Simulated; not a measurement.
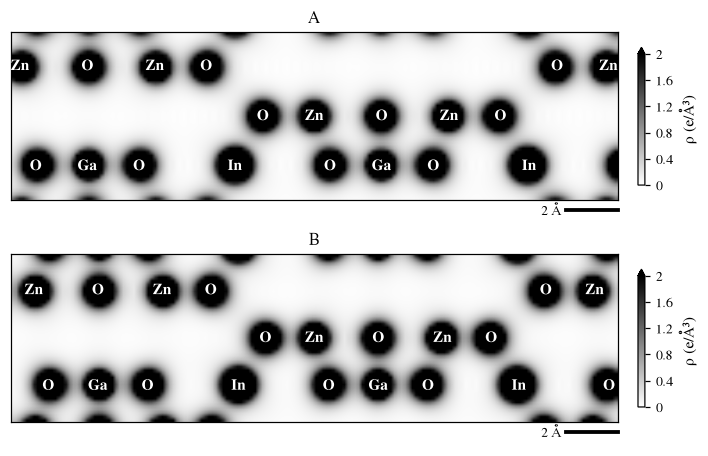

Zn₂InGaO₅. The valence pseudo-density of two cells that differ in size, on the (110) plane of each (indices in the axes of the calculation cell), at one length scale and on one colour scale; one has 10.7 and the other 12.3 Å³ an atom.

Space group P6₃/mmc; a cell that goes back to a database of computed crystals (as listed there, or changed since), not necessarily the ambient phase.

The calculation used an electronic-structure code, DFT PBEsol, scalar-relativistic, plane waves, PAW.

The density is the valence pseudo-density of a PAW calculation; it isn't the true density close to the nuclei.

The larger cell:

```
CELL_PARAMETERS angstrom
3.34611 0.00000 0.00000
-1.67306 2.89782 0.00000
0.00000 0.00000 22.74547
ATOMIC_POSITIONS crystal
Zn 0.33333 0.66667 0.63543
Zn 0.33333 0.66667 0.86457
Zn 0.66667 0.33333 0.13543
Zn 0.66667 0.33333 0.36457
In 0.00000 0.00000 0.50000
In 0.00000 0.00000 0.00000
Ga 0.00000 0.00000 0.75000
Ga 0.00000 0.00000 0.25000
O 0.33333 0.66667 0.54814
O 0.00000 0.00000 0.66220
O 0.33333 0.66667 0.75000
O 0.00000 0.00000 0.83780
O 0.33333 0.66667 0.95186
O 0.66667 0.33333 0.04814
O 0.00000 0.00000 0.16220
O 0.66667 0.33333 0.25000
O 0.00000 0.00000 0.33780
O 0.66667 0.33333 0.45186
```

The smaller cell: a = 3.200 Å, b = 3.200 Å, c = 21.676 Å, α = 90.00°, β = 90.00°, γ = 120.00°.

Q: Which panel shows the smaller cell, and what does the compression change?

A: Panel B is the smaller cell, by 13 % in volume. From the larger cell to the smaller, the shortest In–O contact goes from 2.22 to 2.13 Å, and the density at its midpoint from 0.47 to 0.56 e/Å³; Zn–O goes from 1.99 to 1.88 Å, and the density at its midpoint from 0.59 to 0.76 e/Å³; Ga–O goes from 1.93 to 1.85 Å, and the density at its midpoint from 0.69 to 0.82 e/Å³; the pressure goes from −7 to 19 GPa; the Kohn–Sham gap goes from 1.1 eV to 1.6 eV.

Wall time of the runs with 18 atoms in the input: PBEsol single point, 24 s; PBEsol fixed-volume relaxation, 66 s. They ran on 4 threads of Arm Neoverse V1. Launch command: `dft run input.yaml --threads 4 --pin off --max-ram 10240MiB --backend cpu --events-out ev --progress --plain --runs-dir out`. This isn't a like-for-like benchmark. The hosts were shared with other jobs. The program was a development build.
